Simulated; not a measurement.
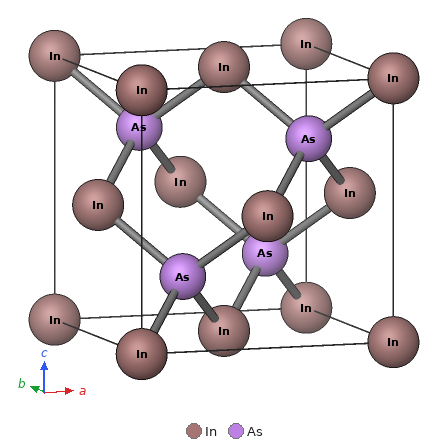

System: InAs, space group F-43m (No. 216). The picture shows the conventional cell.

Starting cell:
```yaml
crystal:
  lattice:
    - [0.00000, 3.01800, 3.01800]
    - [3.01800, 0.00000, 3.01800]
    - [3.01800, 3.01800, 0.00000]
  atoms:
    - { symbol: In, position: [0.00000, 0.00000, 0.00000] }
    - { symbol: As, position: [0.75000, 0.75000, 0.75000] }
```

Computed with an electronic-structure code: plane-wave DFT, no spin polarisation; energies at scaled volumes of the given cell, shape and fractions fixed, counted from the fit's minimum, third-order Birch-Murnaghan fit. Level: r2SCAN50.

```
       setting        value
        k mesh        4×4×4
   occupations  Fermi–Dirac
smearing width      0.05 eV
    potentials   built-in PAW
   wave cutoff       500 eV
density cutoff      2000 eV
```

What does the calculation give for the energy and pressure against volume? The volume takes the values 25.84, 26.39, 26.94, 27.49, 28.04, 28.59, 29.14 Å³/atom.

A third-order Birch–Murnaghan fit gives V0 = 27.48 Å³/atom, B0 = 70.3 GPa and B′ = 4.4. The energy is 23.91 meV/atom at volume 25.84 Å³/atom and 19.84 meV/atom at 29.14 Å³/atom; the lowest computed point is at volume 27.49 Å³/atom (0.01 meV/atom). The pressure falls from 4.95 GPa at volume 25.84 Å³/atom to −3.63 GPa at 29.14 Å³/atom, and changes sign near 27.47 Å³/atom.

| volume (Å³/atom) | energy (meV/atom) | pressure (GPa) |
| --- | --- | --- |
| 25.84 | 23.91 | 4.95 |
| 26.39 | 10.15 | 3.11 |
| 26.94 | 2.39 | 1.45 |
| 27.49 | 0.01 | −0.04 |
| 28.04 | 2.44 | −1.37 |
| 28.59 | 9.18 | −2.56 |
| 29.14 | 19.84 | −3.63 |

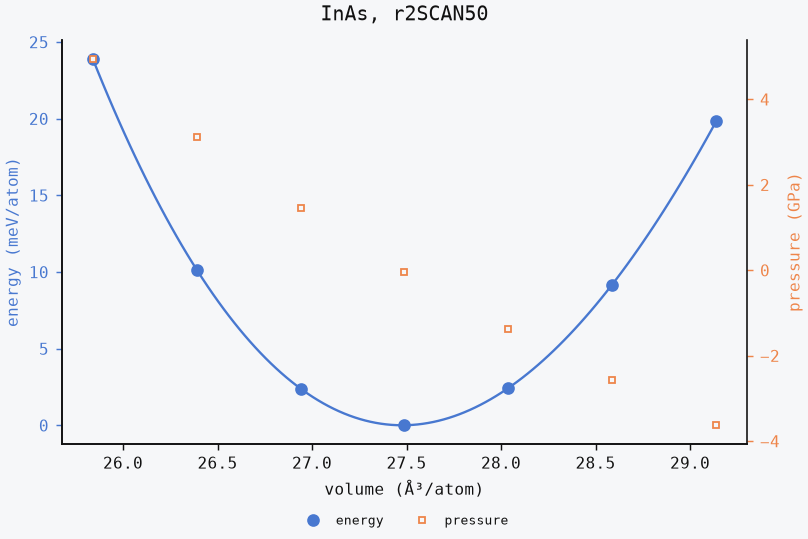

Caveats: coarse k mesh.

The r2SCAN50 equation of state behind this (2 atoms in its input) took 2.1 min of wall time on 2 threads of Arm Neoverse V2. The host was shared, so the time is rough. The program was a development build.
